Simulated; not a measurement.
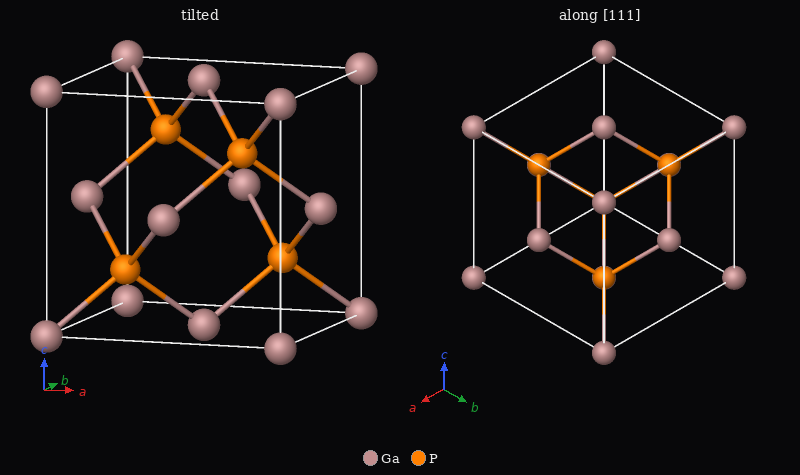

View slightly off an axis and along [111], drawn as a ball-and-stick model. Lines trace the edges of the conventional unit cell.

Describe the crystal.

The stoichiometry is GaP. Its lattice is face-centred cubic, its space group F-43m (No. 216). In terms of structure types, this is zinc blende (sphalerite type). Atoms per cell: 8 (4 Ga, 4 P). Ga bonds to four P in a tetrahedral arrangement. Around each P lie four Ga in a tetrahedral arrangement. The bonds build a three-dimensional framework.

Starting structure: a structure as deposited in the Crystallography Open Database. The cell was then strained or its atoms displaced on purpose. It was run through an electronic-structure code as a DFT input.

Time and hardware: the PBEsol phonon run behind this took 75 s of wall time on one thread of Arm Neoverse V2, with a peak memory of 0.62 GiB. The host was shared, so the time is rough. The program was a development build.
